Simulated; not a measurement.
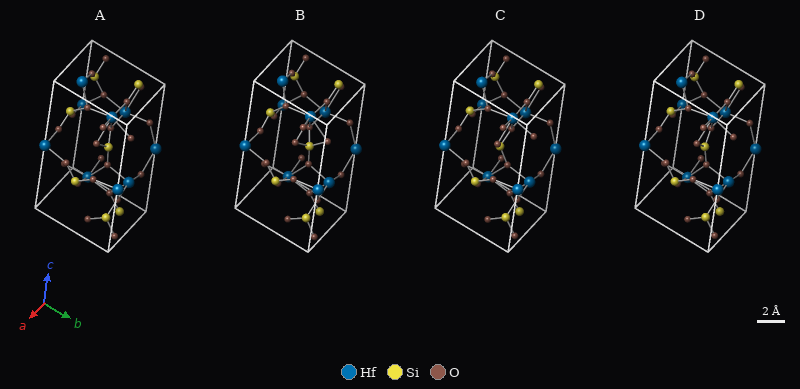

4 geometries from one relaxation of a defect cell of composition Hf6Si6O23 (cell charge +2), in shuffled order. Style: ball-and-stick. Shown: the cell of the calculation (origin shifted), from a free direction.

These are results of an electronic-structure code, DFT PBEsol, scalar-relativistic, plane waves, PAW, not measurements. Settings: plane-wave cutoff 420 eV; k-point mesh 2 × 2 × 2; occupations gaussian; smearing width 0.02 eV; collinear spin; atoms relaxed in a fixed cell; force threshold 0.03 eV/Å; at most 40 steps.

### Order the frames from highest to lowest energy.

C, D, A, B. They are steps 0, 3, 6, 11, at +1.982 eV per cell of the calculation, +0.841 eV per cell of the calculation, +0.643 eV per cell of the calculation relative to the last. The energy falls by 1.982 eV per cell of the calculation in 11 geometry steps. Largest force component: 3.1 eV/Å at the start, 0.02 eV/Å at the end. The atom that moves furthest is a Si atom (0.84 Å roughly along [0 3 1]). By element the largest moves are Si 0.84 Å, O 0.79 Å, Hf 0.21 Å. The cell stays as it was. Among the contacts that change: O–Si 3.298 → 1.739 Å, Hf–O 2.254 → 3.170 Å, Si–Si 3.650 → 2.868 Å, Hf–Si 2.990 → 2.668 Å. New near contacts form, among them: O–Si (3.30 → 1.74 Å). Near contacts open, among them: Hf–O (2.25 → 3.17 Å). Among the angles between lasting bonds that change: Hf–O–Si 109.4° → 135.4°, Hf–O–Si 141.6° → 121.3°, Hf–O–Si 98.4° → 118.3°. The program noted that the starting moments weren't kept. Cost: 5.3 min on 8 threads of Arm Neoverse N1, with other jobs on the host, peak memory 3 GiB.

Limits of the set-up: the periodic images lie only 6.6 Å apart, so the values are limited by the cell's size; the cell is charged, on a uniform background, and energies carry no finite-size correction.
